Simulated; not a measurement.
# A point defect in MgO: what the electrons do

Supercell: a = 7.59 Å, b = 7.59 Å, c = 11.10 Å, α = 107.13°, β = 107.13°, γ = 97.97°.

These are results of DFT PBE, scalar-relativistic, plane waves, PAW, not measurements.

Core electrons are frozen (PAW), so the maps are meaningful between the atoms, not at the nuclei.

### 1. The defect

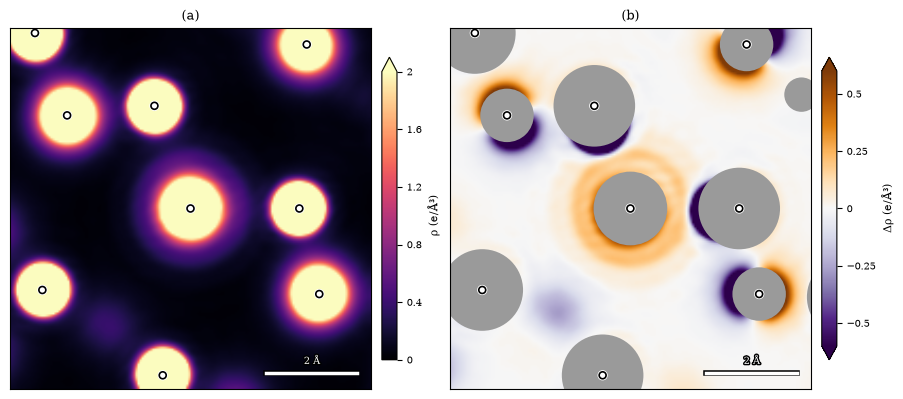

A point defect in MgO, in a 48-site supercell (relaxed): (a) valence pseudo-density and (b) its difference from the perfect crystal, on a plane through the defect site (centre) and two of its neighbours; periodic copies of the defect may show near the edges. Circles mark nuclei; grey discs cover the cores in (b).

Host space group P6_3mc; k mesh 2×2×2, Gaussian smearing of 0.05 eV; spin-polarised. The host cell comes from a database of computed structures, not from a measurement. Periodic copies of the defect are only 7.6 Å apart, so its states may overlap. The defect started at one place with small seeded moments; other sites and spin states weren't tried.

Question: Which defect is it: interstitial Li, interstitial H or Se on an oxygen site?

Answer: Se on an oxygen site: the site holds an atom whose density differs from that of its host twins. Counted by group, the number of valence electrons is unchanged (the map also holds the semicore shells that the PAW files keep).

### 2. States near the Fermi level

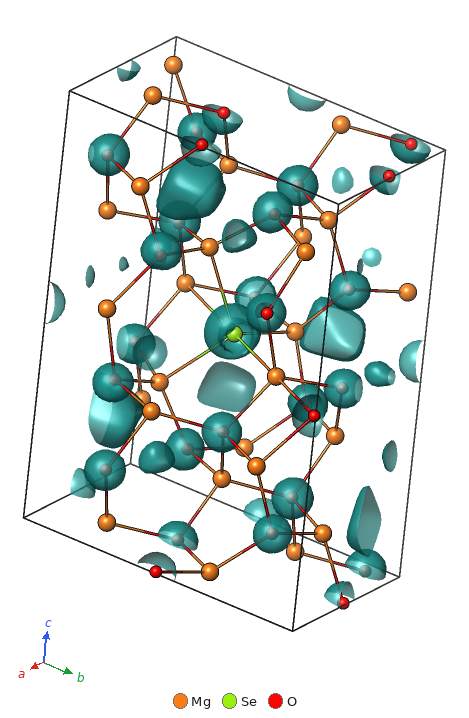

Se on an oxygen site in MgO (48-site supercell, relaxed). Density of the Kohn–Sham states between +1.48 and +2.09 eV from the Fermi level (set midway between the highest filled and lowest empty level), scaled to one electron: teal surface at 0.004 1/Å³, in the supercell (defect at the centre) seen at an oblique angle.

Question: Describe this state.

Answer: The state is spread over much of the cell: under 10 % lies on the five atoms within 2.6 Å of the site, out of 48. Shares are sums over atomic cells sized by the Bader volumes. Projected on a minimal set of atomic orbitals, a measure other than the cells, its character is Mg 3s (65 %) and O 2s (30 %). The window holds 0.2 one-electron states a cell. The perfect supercell's gap on this k mesh is 3.5 eV (semilocal functionals narrow gaps, and a coarse mesh can miss the band edges).

### 3. Changing the charge

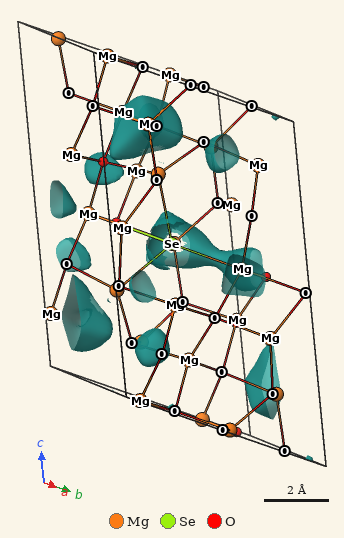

Se on an oxygen site in MgO (48-site supercell, charge −1 at the neutral defect's positions). Change of density from the neutral defect, for each electron added, positive where density is gained: teal surfaces at +0.004, none at −0.004 1/Å³, in the supercell (defect at the centre) seen slightly off an axis (the regions close to the nuclei are left out). Cores are masked to 0.9 Å (Mg), 0.8 Å (Se) and 0.6 Å (O).

Host space group P6_3mc; k mesh 2×2×2, Gaussian smearing of 0.05 eV; spin-polarised; the charge is compensated by a uniform background, with no correction for the cell's size. The host cell comes from a database of computed structures, not from a measurement. Periodic copies of the defect are only 7.6 Å apart, so its states may overlap. The defect started at one place with small seeded moments; other sites and spin states weren't tried.

Question: Where does the charge come from or go?

Answer: The map is the change of the whole density, so it holds the host's screening as well as the carrier: under 10 % of it stands above the even share that like atoms far from the site hold, and under 10 % lies on the five atoms within 2.6 Å of the site, out of 48.
Shares are sums over atomic cells sized by the Bader volumes.
Neither charge state keeps a moment in this calculation; in the one with an odd electron count both spins share partly filled bands, which isn't shown to be the ground state.
The charged cell has no gap at its Fermi level and the moment changes by less than the charge: the charge is exchanged largely with partly filled bands or levels, so in this small cell it isn't a clean charge state of the defect, whatever the isolated defect does.

Run times: 4.6 min (neutral defect), 15 s (perfect supercell), 3.8 min (state densities) and 5 min (charged defect), on 4 threads of Arm Neoverse N1 (shared host).
